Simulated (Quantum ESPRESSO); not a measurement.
# Geometry relaxation, with input and output: TiAl (part 1 of 2)

System: TiAl (2 atoms in the cell).
Method: Kohn-Sham DFT of a periodic cell, PBEsol, GBRV 1.5 PBEsol, no spin polarisation (Quantum ESPRESSO 7.5).

The structure derives from a Materials Project entry.

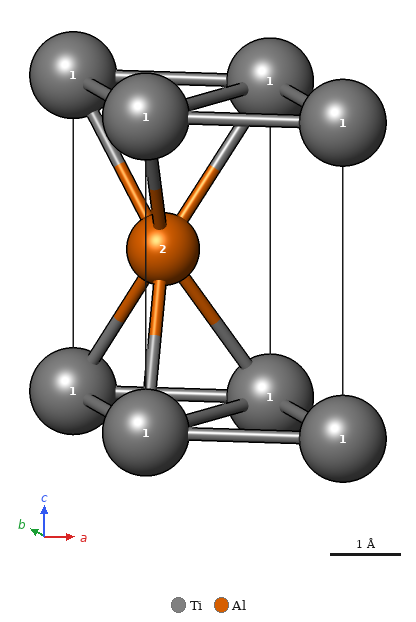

*The structure as given in the input (ball-and-stick view of the cell of the calculation, seen slightly off an axis; atoms are numbered from 1 in the order of the input).*

Summary:

- outcome: converged
- space group (tolerance 0.01 Å): Pm (6)
- electrons treated: 15
- free energy: −1712.2322 eV
- Fermi energy: 10.325 eV
- gap on the k-point mesh: none (metallic)
- pressure: −2.95 GPa
- final volume: 33.31 Å³
- largest force (length of the vector) at the end: 0.007 eV/Å
- final cell: a = 2.867 Å, b = 2.855 Å, c = 4.678 Å, α = 90.00°, β = 90.00°, γ = 119.57°
- hardware: 2 threads of Arm Neoverse V2, 24 GiB of memory available, shared host
- wall time: 97 s (CPU time 3.2 min)
- peak memory: 0.26 GiB

Notes on the run: negative rho.

The input:
```
&CONTROL
  calculation = 'relax'
  prefix = 'pwscf'
  outdir = './tmp'
  pseudo_dir = './pseudo'
  tprnfor = .true.
  tstress = .true.
  disk_io = 'low'
  nstep = 40
  forc_conv_thr = 0.0004
  etot_conv_thr = 1d-05
/
&SYSTEM
  ibrav = 0
  A = 2.86729807
  nat = 2
  ntyp = 2
  ecutwfc = 45
  ecutrho = 360
  nbnd = 13
  occupations = 'smearing'
  smearing = 'fd'
  degauss = 0.00367493
/
&ELECTRONS
  conv_thr = 4d-10
  electron_maxstep = 120
  mixing_beta = 0.5
/
&IONS
  ion_dynamics = 'bfgs'
/
ATOMIC_SPECIES
Ti    47.8670 ti_pbesol_v1.4.uspp.F.UPF
Al    26.9815 al_pbesol_v1.uspp.F.UPF
CELL_PARAMETERS alat
   0.9999875014    0.0049999375    0.0000000000
  -0.4956636778    0.8635146109    0.0000000000
   0.0000000000    0.0000000000    1.6315300627
ATOMIC_POSITIONS alat
Ti     0.0000000000    0.0000000000    0.0000000000
Al     0.0028867152    0.5773430531    0.8157650314
K_POINTS automatic
11 11 6 0 0 0
```

Launch command:
```bash
OMP_NUM_THREADS=1 mpirun -n 2 pw.x -nk 2 -in pw.in > pw.out
```

What the program printed:
```
This program is part of the open-source Quantum ESPRESSO suite
     for quantum simulation of materials; please cite
         "P. Giannozzi et al., J. Phys.:Condens. Matter 21 395502 (2009);
         "P. Giannozzi et al., J. Phys.:Condens. Matter 29 465901 (2017);
         "P. Giannozzi et al., J. Chem. Phys. 152 154105 (2020);
          URL
     in publications or presentations arising from this work. More details at

     Message from routine setup:
     using ibrav=0 with symmetry is DISCOURAGED, use correct ibrav instead

     K-points division:     npool     =       2
     Subspace diagonalization in iterative solution of the eigenvalue problem:
     a serial algorithm will be used

     G-vector sticks info
     --------------------
     sticks:   dense  smooth     PW     G-vecs:    dense   smooth      PW
     Sum         737     365    121                25929     9177    1801

     Using Slab Decomposition

     bravais-lattice index     =            0
     lattice parameter (alat)  =       5.4184  a.u.
     unit-cell volume          =     224.7601 (a.u.)^3
     number of atoms/cell      =            2
     number of atomic types    =            2
     number of electrons       =        15.00
     number of Kohn-Sham states=           13
     kinetic-energy cutoff     =      45.0000  Ry
     charge density cutoff     =     360.0000  Ry
     scf convergence threshold =      4.0E-10
     mixing beta               =       0.5000
     number of iterations used =            8  plain     mixing
     energy convergence thresh.=      1.0E-05
     force convergence thresh. =      4.0E-04
     Exchange-correlation= SLA  PW   PSX  PSC
                           (   1   4  10   8   0   0   0)
     nstep                     =           40

     celldm(1)=   5.418408  celldm(2)=   0.000000  celldm(3)=   0.000000
     celldm(4)=   0.000000  celldm(5)=   0.000000  celldm(6)=   0.000000

     crystal axes: (cart. coord. in units of alat)
               a(1) = (   0.999988   0.005000   0.000000 )
               a(2) = (  -0.495664   0.863515   0.000000 )
               a(3) = (   0.000000   0.000000   1.631530 )

     reciprocal axes: (cart. coord. in units 2 pi/alat)
               b(1) = (  0.997151  0.572372 -0.000000 )
               b(2) = ( -0.005774  1.154744  0.000000 )
               b(3) = (  0.000000 -0.000000  0.612922 )

     PseudoPot. # 1 for Ti read from file:
     ti_pbesol_v1.4.uspp.F.UPF
     Pseudo is Ultrasoft + core correction, Zval = 12.0
     Generated by new atomic code, or converted to UPF format
     Using radial grid of  851 points,  6 beta functions with:
                l(1) =   0
                l(2) =   0
                l(3) =   1
                l(4) =   1
                l(5) =   2
                l(6) =   2
     Q(r) pseudized with  6 coefficients,  rinner =    1.000   1.000   1.000
                                                       1.000   1.000

     PseudoPot. # 2 for Al read from file:
     al_pbesol_v1.uspp.F.UPF
     Pseudo is Ultrasoft + core correction, Zval =  3.0
     Generated by new atomic code, or converted to UPF format
     Using radial grid of  893 points,  3 beta functions with:
                l(1) =   0
                l(2) =   1
                l(3) =   2
     Q(r) pseudized with  8 coefficients,  rinner =    0.900   0.900   0.900
                                                       0.900   0.900

     atomic species   valence    mass     pseudopotential
     Ti               12.00    47.86700     Ti( 1.00)
     Al                3.00    26.98150     Al( 1.00)

      2 Sym. Ops. (no inversion) found

   Cartesian axes

     site n.     atom                  positions (alat units)
         1        Ti     tau(   1) = (   0.0000000   0.0000000   0.0000000  )
         2        Al     tau(   2) = (   0.0028867   0.5773431   0.8157650  )

     number of k points=   244  Fermi-Dirac smearing, width (Ry)=  0.0037

     Number of k-points >= 100: set verbosity='high' to print them.

     Dense  grid:    25929 G-vectors     FFT dimensions: (  36,  36,  54)

     Smooth grid:     9177 G-vectors     FFT dimensions: (  24,  24,  40)

     Check: negative core charge=   -0.000008

     Initial potential from superposition of free atoms

     starting charge      13.9976, renormalised to      15.0000

     negative rho (up, down):  7.031E-04 0.000E+00
     Starting wfcs are   14 randomized atomic wfcs

     Self-consistent Calculation

     iteration #  1     ecut=    45.00 Ry     beta= 0.50
     Davidson diagonalization with overlap
     ethr =  1.00E-02,  avg # of iterations =  3.9

     negative rho (up, down):  1.014E-03 0.000E+00

     total energy              =    -125.67751609 Ry
     estimated scf accuracy    <       0.48467324 Ry

     iteration #  2     ecut=    45.00 Ry     beta= 0.50
     Davidson diagonalization with overlap
     ethr =  3.23E-03,  avg # of iterations =  2.8

     negative rho (up, down):  6.133E-04 0.000E+00

     total energy              =    -125.68778492 Ry
     estimated scf accuracy    <       0.82978530 Ry

     iteration #  3     ecut=    45.00 Ry     beta= 0.50
     Davidson diagonalization with overlap
     ethr =  3.23E-03,  avg # of iterations =  1.8

     negative rho (up, down):  5.654E-04 0.000E+00

     total energy              =    -125.84176812 Ry
     estimated scf accuracy    <       0.04085122 Ry

     iteration #  4     ecut=    45.00 Ry     beta= 0.50
     Davidson diagonalization with overlap
     ethr =  2.72E-04,  avg # of iterations =  1.5

     negative rho (up, down):  5.201E-04 0.000E+00

     total energy              =    -125.84645673 Ry
     estimated scf accuracy    <       0.00089492 Ry

     iteration #  5     ecut=    45.00 Ry     beta= 0.50
     Davidson diagonalization with overlap
     ethr =  5.97E-06,  avg # of iterations =  4.6

     negative rho (up, down):  5.159E-04 0.000E+00

     total energy              =    -125.84667302 Ry
     estimated scf accuracy    <       0.00037444 Ry

     iteration #  6     ecut=    45.00 Ry     beta= 0.50
     Davidson diagonalization with overlap
     ethr =  2.50E-06,  avg # of iterations =  1.7

     negative rho (up, down):  5.126E-04 0.000E+00

     total energy              =    -125.84672893 Ry
     estimated scf accuracy    <       0.00000174 Ry

     iteration #  7     ecut=    45.00 Ry     beta= 0.50
     Davidson diagonalization with overlap
     ethr =  1.16E-08,  avg # of iterations =  2.9

     negative rho (up, down):  5.121E-04 0.000E+00

     total energy              =    -125.84672987 Ry
     estimated scf accuracy    <       0.00000183 Ry

     iteration #  8     ecut=    45.00 Ry     beta= 0.50
     Davidson diagonalization with overlap
     ethr =  1.16E-08,  avg # of iterations =  1.7

     negative rho (up, down):  5.118E-04 0.000E+00

     total energy              =    -125.84673007 Ry
     estimated scf accuracy    <       0.00000005 Ry

     iteration #  9     ecut=    45.00 Ry     beta= 0.50
     Davidson diagonalization with overlap
     ethr =  3.11E-10,  avg # of iterations =  3.2

     negative rho (up, down):  5.118E-04 0.000E+00

     total energy              =    -125.84673008 Ry
     estimated scf accuracy    <       0.00000002 Ry

     iteration # 10     ecut=    45.00 Ry     beta= 0.50
     Davidson diagonalization with overlap
     ethr =  1.27E-10,  avg # of iterations =  1.4

     negative rho (up, down):  5.118E-04 0.000E+00

     total energy              =    -125.84673008 Ry
     estimated scf accuracy    <          4.3E-10 Ry

     iteration # 11     ecut=    45.00 Ry     beta= 0.50
     Davidson diagonalization with overlap
     ethr =  2.85E-12,  avg # of iterations =  3.0

     negative rho (up, down):  5.118E-04 0.000E+00

     End of self-consistent calculation

     Number of k-points >= 100: set verbosity='high' to print the bands.

     the Fermi energy is    10.3248 ev

!    total energy              =    -125.84673008 Ry
     estimated scf accuracy    <          3.0E-11 Ry
     smearing contrib. (-TS)   =      -0.00172628 Ry
     internal energy E=F+TS    =    -125.84500381 Ry

     The total energy is F=E-TS. E is the sum of the following terms:
     one-electron contribution =     -63.45409240 Ry
     hartree contribution      =      36.33345365 Ry
     xc contribution           =     -22.14029073 Ry
     ewald contribution        =     -76.58407432 Ry

     convergence has been achieved in  11 iterations

     negative rho (up, down):  5.118E-04 0.000E+00

     Forces acting on atoms (cartesian axes, Ry/au):

     atom    1 type  1   force =    -0.00123405    0.00002424    0.00000000
     atom    2 type  2   force =     0.00123405   -0.00002424    0.00000000

     Total force =     0.001746     Total SCF correction =     0.000000

     Computing stress (Cartesian axis) and pressure

     negative rho (up, down):  5.118E-04 0.000E+00
          total   stress  (Ry/bohr**3)                   (kbar)     P=      -29.40
  -0.00016349  -0.00002093   0.00000000          -24.05       -3.08        0.00
  -0.00002093  -0.00016133   0.00000000           -3.08      -23.73        0.00
   0.00000000   0.00000000  -0.00027469            0.00        0.00      -40.41

     BFGS Geometry Optimization
     Energy error            =      3.0E-06 Ry
     Gradient error          =      1.2E-03 Ry/Bohr

     number of scf cycles    =   1
     number of bfgs steps    =   0

     energy             new  =    -125.8467300840 Ry

     new trust radius        =       0.0012342880 bohr
     new conv_thr            =       0.0000000004 Ry

ATOMIC_POSITIONS (alat)
Ti              -0.0002277514        0.0000044734        0.0000000000
Al               0.0031144666        0.5773385797        0.8157650314

     NEW-OLD atomic charge density approx. for the potential

     Check: negative core charge=   -0.000008

     negative rho (up, down):  5.117E-04 0.000E+00

     Self-consistent Calculation

     iteration #  1     ecut=    45.00 Ry     beta= 0.50
     Davidson diagonalization with overlap
     ethr =  1.00E-06,  avg # of iterations =  2.0

     Threshold (ethr) on eigenvalues was too large:
     Diagonalizing with lowered threshold

     Davidson diagonalization with overlap
     ethr =  5.28E-10,  avg # of iterations =  4.0

     negative rho (up, down):  5.117E-04 0.000E+00

     total energy              =    -125.84673301 Ry
     estimated scf accuracy    <       0.00000004 Ry

     iteration #  2     ecut=    45.00 Ry     beta= 0.50
     Davidson diagonalization with overlap
     ethr =  2.73E-10,  avg # of iterations =  1.0

     negative rho (up, down):  5.117E-04 0.000E+00

     total energy              =    -125.84673301 Ry
     estimated scf accuracy    <          7.5E-09 Ry

     iteration #  3     ecut=    45.00 Ry     beta= 0.50
     Davidson diagonalization with overlap
     ethr =  5.02E-11,  avg # of iterations =  2.0

     negative rho (up, down):  5.117E-04 0.000E+00

     total energy              =    -125.84673301 Ry
     estimated scf accuracy    <          8.1E-09 Ry

     iteration #  4     ecut=    45.00 Ry     beta= 0.50
     Davidson diagonalization with overlap
     ethr =  5.02E-11,  avg # of iterations =  1.5

     negative rho (up, down):  5.117E-04 0.000E+00

     total energy              =    -125.84673301 Ry
     estimated scf accuracy    <          4.3E-10 Ry

     iteration #  5     ecut=    45.00 Ry     beta= 0.50
     Davidson diagonalization with overlap
     ethr =  2.85E-12,  avg # of iterations =  1.6

     negative rho (up, down):  5.117E-04 0.000E+00

     End of self-consistent calculation

     Number of k-points >= 100: set verbosity='high' to print the bands.

     the Fermi energy is    10.3249 ev

!    total energy              =    -125.84673301 Ry
     estimated scf accuracy    <          7.2E-12 Ry
     smearing contrib. (-TS)   =      -0.00172606 Ry
     internal energy E=F+TS    =    -125.84500695 Ry

     The total energy is F=E-TS. E is the sum of the following terms:
     one-electron contribution =     -63.45403661 Ry
     hartree contribution      =      36.33341025 Ry
     xc contribution           =     -22.14028572 Ry
     ewald contribution        =     -76.58409488 Ry

     convergence has been achieved in   5 iterations

     negative rho (up, down):  5.117E-04 0.000E+00

     Forces acting on atoms (cartesian axes, Ry/au):

     atom    1 type  1   force =    -0.00113574    0.00002287    0.00000000
     atom    2 type  2   force =     0.00113574   -0.00002287    0.00000000

     Total force =     0.001607     Total SCF correction =     0.000001

     Computing stress (Cartesian axis) and pressure

     negative rho (up, down):  5.117E-04 0.000E+00
          total   stress  (Ry/bohr**3)                   (kbar)     P=      -29.42
  -0.00016372  -0.00001958   0.00000000          -24.08       -2.88        0.00
  -0.00001958  -0.00016141   0.00000000           -2.88      -23.74        0.00
   0.00000000   0.00000000  -0.00027491            0.00        0.00      -40.44

     Energy error            =      2.9E-06 Ry
     Gradient error          =      1.1E-03 Ry/Bohr

     number of scf cycles    =   2
     number of bfgs steps    =   1

     energy             old  =    -125.8467300840 Ry
     energy             new  =    -125.8467330097 Ry

     CASE: energy            _new < energy            _old

     WARNING: bfgs curvature condition failed, Theta= 0.869
     new trust radius        =       0.0013577168 bohr
     new conv_thr            =            4.0E-12 Ry

ATOMIC_POSITIONS (alat)
Ti              -0.0004782761        0.0000094858        0.0000000000
Al               0.0033649913        0.5773335673        0.8157650314

     NEW-OLD atomic charge density approx. for the potential

     Check: negative core charge=   -0.000008

     negative rho (up, down):  5.116E-04 0.000E+00

     Self-consistent Calculation

     iteration #  1     ecut=    45.00 Ry     beta= 0.50
     Davidson diagonalization with overlap
     ethr =  1.00E-06,  avg # of iterations =  2.3

     Threshold (ethr) on eigenvalues was too large:
     Diagonalizing with lowered threshold

     Davidson diagonalization with overlap
     ethr =  5.29E-10,  avg # of iterations =  3.8

     negative rho (up, down):  5.116E-04 0.000E+00

     total energy              =    -125.84673594 Ry
     estimated scf accuracy    <       0.00000005 Ry

     iteration #  2     ecut=    45.00 Ry     beta= 0.50
     Davidson diagonalization with overlap
     ethr =  3.27E-10,  avg # of iterations =  1.0

     negative rho (up, down):  5.116E-04 0.000E+00

     total energy              =    -125.84673595 Ry
     estimated scf accuracy    <          7.8E-09 Ry

     iteration #  3     ecut=    45.00 Ry     beta= 0.50
     Davidson diagonalization with overlap
     ethr =  5.21E-11,  avg # of iterations =  1.1

     negative rho (up, down):  5.116E-04 0.000E+00

     total energy              =    -125.84673595 Ry
     estimated scf accuracy    <          4.7E-10 Ry

     iteration #  4     ecut=    45.00 Ry     beta= 0.50
     Davidson diagonalization with overlap
     ethr =  3.13E-12,  avg # of iterations =  1.5

     negative rho (up, down):  5.116E-04 0.000E+00

     total energy              =    -125.84673595 Ry
     estimated scf accuracy    <          1.7E-11 Ry

     iteration #  5     ecut=    45.00 Ry     beta= 0.50
     Davidson diagonalization with overlap
     ethr =  1.13E-13,  avg # of iterations =  2.4

     negative rho (up, down):  5.116E-04 0.000E+00

     total energy              =    -125.84673595 Ry
     estimated scf accuracy    <          2.1E-11 Ry

     iteration #  6     ecut=    45.00 Ry     beta= 0.50
     Davidson diagonalization with overlap
     ethr =  1.13E-13,  avg # of iterations =  1.5

     negative rho (up, down):  5.116E-04 0.000E+00

     End of self-consistent calculation

     Number of k-points >= 100: set verbosity='high' to print the bands.

     the Fermi energy is    10.3249 ev

!    total energy              =    -125.84673595 Ry
     estimated scf accuracy    <          4.9E-13 Ry
     smearing contrib. (-TS)   =      -0.00172581 Ry
     internal energy E=F+TS    =    -125.84501014 Ry

     The total energy is F=E-TS. E is the sum of the following terms:
     one-electron contribution =     -63.45399989 Ry
     hartree contribution      =      36.33338862 Ry
     xc contribution           =     -22.14028267 Ry
     ewald contribution        =     -76.58411620 Ry

     convergence has been achieved in   6 iterations

     negative rho (up, down):  5.116E-04 0.000E+00

     Forces acting on atoms (cartesian axes, Ry/au):

     atom    1 type  1   force =    -0.00102760    0.00002158    0.00000000
     atom    2 type  2   force =     0.00102760   -0.00002158    0.00000000

     Total force =     0.001454     Total SCF correction =     0.000002

     Computing stress (Cartesian axis) and pressure
```
